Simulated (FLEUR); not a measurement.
**EuS: 5 runs along one coordinate**

System: EuS (Fm-3m, 2 atoms in the cell).
Method: Kohn-Sham DFT of a periodic cell, AM05, all-electron, spin-polarised (FLEUR MaX-R8.1 (later development tree)).

The 5 runs differ only in the geometry, by an even scaling of the cell at fixed fractional positions. The structure derives from an entry of the Crystallography Open Database.

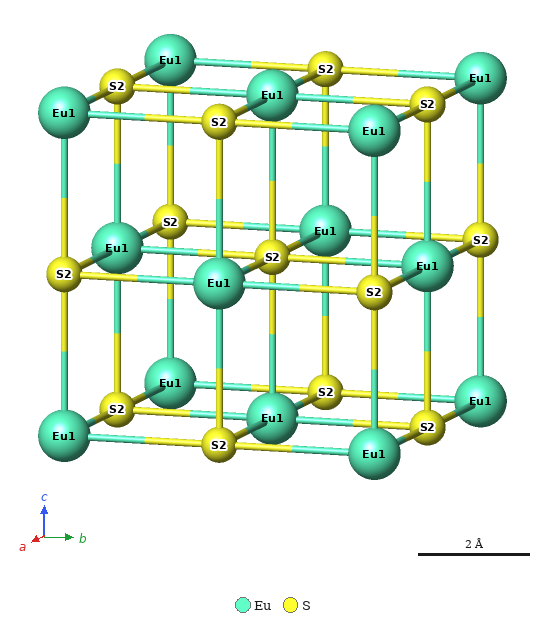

Figure 1. The structure of run 3 (ball-and-stick view of the cell 4 times as large as that of the calculation, set on its symmetry axes, seen slightly off an axis; atoms are numbered from 1 in the order of the input).

### Input of run 3
```
<?xml version="1.0" encoding="UTF-8" standalone="no"?>
<fleurInput fleurInputVersion="0.39">
   <comment>
      EuS                                                                                                 
   </comment>
   <calculationSetup>
      <cutoffs Kmax="4.52" Gmax="14.0" GmaxXC="14.0" numbands="0"/>
      <scfLoop itmax="60" minDistance="0.00001" maxIterBroyd="15" imix="Anderson" alpha="0.05" precondParam="0.0" spinf="2.0" sdNocoIR="T"/>
      <coreElectrons ctail="T" frcor="F" kcrel="0" coretail_lmax="0"/>
      <xcFunctional name="LibXC" relativisticCorrections="F">
         <LibXCName exchange="gga_x_am05" correlation="gga_c_am05"/>
      </xcFunctional>
      <magnetism jspins="2"/>
      <soc l_soc="F" theta="0.0" phi="0.0" spav="F"/>
      <expertModes spex="0" secvar="F"/>
      <geometryOptimization l_f="F" forcealpha="1.0" forcemix="BFGS" epsdisp="0.00001" epsforce="0.00001"/>
      <ldaU l_linMix="F" mixParam="0.05" spinf="1.0"/>
   </calculationSetup>
   <cell>
      <bzIntegration valenceElectrons="23.0" mode="hist" fermiSmearingEnergy="0.00183747">
         <kPointListSelection listName="default-1"/>
         <!-- k-points included here -->
         <xi:include xmlns:xi="http://www.w3.org/2001/XInclude" href="kpts.xml"> </xi:include>
      </bzIntegration>
      <!-- symmetry operations included here -->
      <xi:include xmlns:xi="http://www.w3.org/2001/XInclude" href="sym.xml"> </xi:include>
      <bulkLattice scale="1.0000000000">
         <bravaisMatrix>
            <row-1>    0.0000000000000000     5.6285492621210995     5.6285492621210995</row-1>
            <row-2>    5.6285492621210995     0.0000000000000000     5.6285492621210995</row-2>
            <row-3>    5.6285492621210995     5.6285492621210995     0.0000000000000000</row-3>
         </bravaisMatrix>
      </bulkLattice>
   </cell>
   <atomSpecies>
      <species name="Europium (7.000" element="Eu" atomicNumber="63">
         <mtSphere radius="2.66" gridPoints="879" logIncrement="0.015"/>
         <atomicCutoffs lmax="11" lnonsphr="8"/>
         <electronConfig flipSpins="F">
            <coreConfig>(1s1/2) (2s1/2) (2p1/2) (2p3/2) (3s1/2) (3p1/2) (3p3/2) (4s1/2) (3d3/2) (3d5/2) (4p1/2) (4p3/2) (4d3/2) (4d5/2)</coreConfig>
            <valenceConfig>(5s1/2) (5p1/2) (5p3/2) (6s1/2) (4f5/2) (4f7/2)</valenceConfig>
            <stateOccupation state="(4f5/2)" spinUp="3.0" spinDown="0.0"/>
            <stateOccupation state="(4f7/2)" spinUp="4.0" spinDown="0.0"/>
         </electronConfig>
         <energyParameters s="6" p="5" d="5" f="4"/>
         <lo type="SCLO" l="0" n="5" eDeriv="0"/>
         <lo type="HELO" l="1" n="6" eDeriv="0"/>
         <lo type="HELO" l="1" n="6" eDeriv="1"/>
         <lo type="SCLO" l="2" n="5" eDeriv="2"/>
         <lo type="SCLO" l="3" n="4" eDeriv="2"/>
      </species>
      <species name="Sulfur (S)" element="S" atomicNumber="16">
         <mtSphere radius="2.17" gridPoints="737" logIncrement="0.016"/>
         <atomicCutoffs lmax="9" lnonsphr="7"/>
         <electronConfig flipSpins="F">
            <coreConfig>(1s1/2) (2s1/2) (2p1/2) (2p3/2)</coreConfig>
            <valenceConfig>(3s1/2) (3p1/2) (3p3/2)</valenceConfig>
            <stateOccupation state="(3p1/2)" spinUp="0.666667" spinDown="0.666667"/>
            <stateOccupation state="(3p3/2)" spinUp="1.333333" spinDown="1.333333"/>
         </electronConfig>
         <energyParameters s="3" p="3" d="3" f="4"/>
         <lo type="SCLO" l="0" n="3" eDeriv="2"/>
         <lo type="SCLO" l="1" n="3" eDeriv="2"/>
         <lo type="SCLO" l="2" n="3" eDeriv="2"/>
         <lo type="SCLO" l="3" n="4" eDeriv="2"/>
      </species>
   </atomSpecies>
   <atomGroups>
      <atomGroup species="Europium (7.000">
         <relPos label="                   1">.0000000000 .0000000000 .0000000000</relPos>
         <force calculate="T" relaxXYZ="TTT"/>
      </atomGroup>
      <atomGroup species="Sulfur (S)">
         <relPos label="                   2">1.000/2.000 1.000/2.000 1.000/2.000</relPos>
         <force calculate="T" relaxXYZ="TTT"/>
      </atomGroup>
   </atomGroups>
   <output dos="F" band="F" slice="F">
      <checks vchk="F" cdinf="F"/>
      <bandDOS minEnergy="-.5*Htr" maxEnergy="0.5*Htr" sigma="0.015" storeEVData="T"/>
      <vacuumDOS vacdos="F" integ="F" star="F" nstars="0" locx1="0.0" locy1="0.0" locx2="0.0" locy2="0.0" nstm="0" tworkf="0.0"/>
      <unfoldingBand unfoldBand="F" supercellX="1" supercellY="1" supercellZ="1"/>
      <plotting iplot="0" polar="F">
         <plot TwoD="T" vec1="  1.0  0.0  0.0" vec2="  0.0  1.0  0.0" vec3="  0.0  0.0  1.0" zero="  0.0  0.0  0.0" file="plot"/>
      </plotting>
      <chargeDensitySlicing numkpt="0" minEigenval="0.0" maxEigenval="0.0" nnne="0" pallst="F"/>
      <specialOutput eonly="F"/>
      <moessbauerParams electricFieldGradient="T" isomerShift="T" coreHyperfine="T" valenceHyperfine="T"/>
      <magneticCircularDichroism mcd="F" energyLo="-10.0" energyUp="0.0"/>
   </output>
  <!-- We include the file relax.xml here to enable relaxations (see documentation) -->
  <xi:include xmlns:xi="http://www.w3.org/2001/XInclude" href="relax.xml"> <xi:fallback/> </xi:include>
</fleurInput>
```

Command:
```bash
inpgen -f crystal.txt -profile fastHighL; fleur_MPI
```

Lattice vectors (Å) and fractional positions of run 3:
```
   0.000000    2.978500    2.978500
   2.978500    0.000000    2.978500
   2.978500    2.978500    0.000000
Eu  0.000000  0.000000  0.000000
S   0.500000  0.500000  0.500000
```

Run 2 has the same physical settings and fractional positions; its lattice vectors (Å) are:
```
   0.000000    2.938245    2.938245
   2.938245    0.000000    2.938245
   2.938245    2.938245    0.000000
```

### Results, with one run withheld

| run | volume per atom (Å³) | free energy per atom, from the lowest run given (meV) |
| --- | --- | --- |
| 1 | 24.838 | 0.00 |
| 2 | 25.367 | ? |
| 3 | 26.424 | 32.63 |
| 4 | 27.481 | 66.05 |
| 5 | 28.009 | 85.61 |

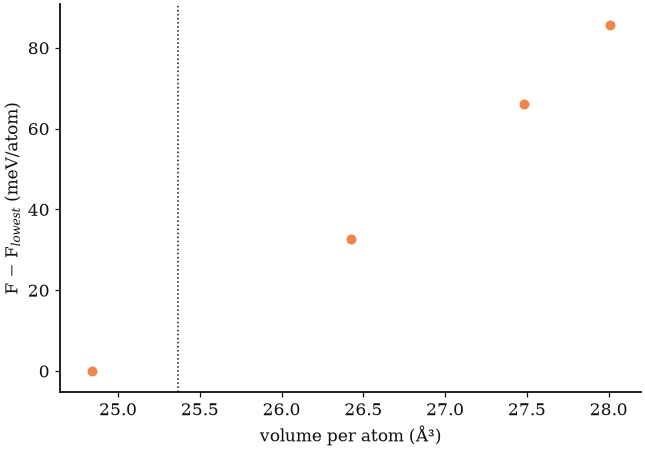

Figure 2. Free energy per atom of the runs given; the dotted line marks run 2.

What should run 2 give?

A quadratic polynomial in V^(−2/3) (the Birch–Murnaghan form), fitted to the 4 runs given, misses them by at most 0.03 meV per atom. With x = V^(−2/3) − 0.11211 Å⁻², it reads F = 38.784 − 10479 x + 6.0504e+05 x² (meV per atom). At run 2 it gives 8.18 meV per atom, and the run itself gives 8.30. The fit has no minimum inside this range.

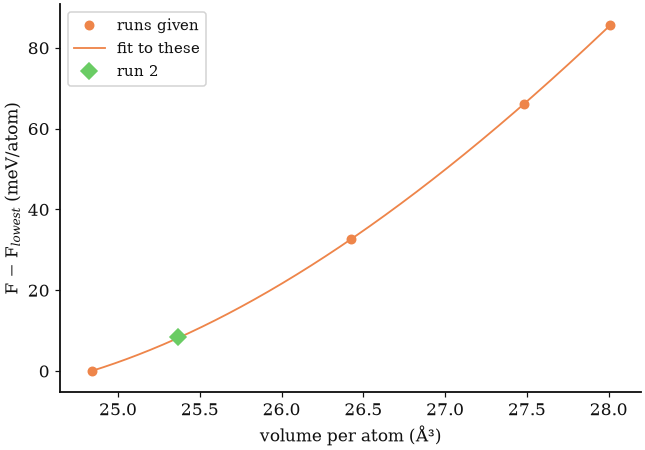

Figure 3. The fit and the withheld run.

### Output (run 2)
```
Welcome to FLEUR        (www.flapw.de)
      MaX-Release 8.1          (www.max-centre.eu)
 func_ids         135         120         135         120
The functional 'Armiento & Mattsson 05' is an exchange functional, it belongs to the 'GGA' family and is defined in the reference(s):
[1] R. Armiento and A. E. Mattsson.,  Phys. Rev. B 72, 085108 (2005)
[2] A. E. Mattsson, R. Armiento, J. Paier, G. Kresse, J. M. Wills, and T. R. Mattsson.,  J. Chem. Phys. 128, 084714 (2008)
The functional 'Armiento & Mattsson 05' is a correlation functional, it belongs to the 'GGA' family and is defined in the reference(s):
[1] R. Armiento and A. E. Mattsson.,  Phys. Rev. B 72, 085108 (2005)
[2] A. E. Mattsson, R. Armiento, J. Paier, G. Kresse, J. M. Wills, and T. R. Mattsson.,  J. Chem. Phys. 128, 084714 (2008)
 Using same functional for VXC and EXC

 ========== k-point set info ==========
 Selected k-point list: default-1
 k-point list type: mesh
 8 x 8 x 8
 Number of k points: 29

 ------------Calculation Setup---------------------------
 Number of MPI-tasks      :            1
 Number of PE/node        :            1
 Number of OMP-threads    :            1
 Most efficient MPI parallelization for:
           1          29
 Additional eigenvalue parallelization possible
 Number of basis functions:          614
 Approximate size of matrices (H+S) per k-point:         0.006 GB
 --------------------------------------------------------

 Iteration:     1   Distance:      33.87364427 me/bohr^3

 Iteration:     2   Distance:       9.91294287 me/bohr^3

 Iteration:     3   Distance:       5.75810622 me/bohr^3

 Iteration:     4   Distance:       6.16954147 me/bohr^3

 Iteration:     5   Distance:       4.49445356 me/bohr^3

 Iteration:     6   Distance:       3.37623915 me/bohr^3

 Iteration:     7   Distance:       1.26536606 me/bohr^3

 Iteration:     8   Distance:       0.90937750 me/bohr^3

 Iteration:     9   Distance:       0.17376883 me/bohr^3

 Iteration:    10   Distance:       0.10380353 me/bohr^3

 Iteration:    11   Distance:       0.07055734 me/bohr^3

 Iteration:    12   Distance:       0.06066317 me/bohr^3

 Iteration:    13   Distance:       0.01674652 me/bohr^3

 Iteration:    14   Distance:       0.03080010 me/bohr^3

 Iteration:    15   Distance:       0.00102102 me/bohr^3

 Iteration:    16   Distance:       0.00081993 me/bohr^3

 Iteration:    17   Distance:       0.00062948 me/bohr^3

 Iteration:    18   Distance:       0.00023743 me/bohr^3

 Iteration:    19   Distance:       0.00013343 me/bohr^3

 Iteration:    20   Distance:       0.00006276 me/bohr^3

 Iteration:    21   Distance:       0.00010068 me/bohr^3

 Iteration:    22   Distance:       0.00001147 me/bohr^3

 Iteration:    23   Distance:       0.00000181 me/bohr^3

 ********************************************************************
 Run finished successfully
 Stop message:
   all done
 ********************************************************************
```

Run times: 5 timed runs behind this (AM05 equation of state; inputs of 2 atoms) took 2.7 to 3.3 min of wall time each (median 2.8 min), on one thread of Arm Neoverse V1. The hosts were shared, so the times are rough.
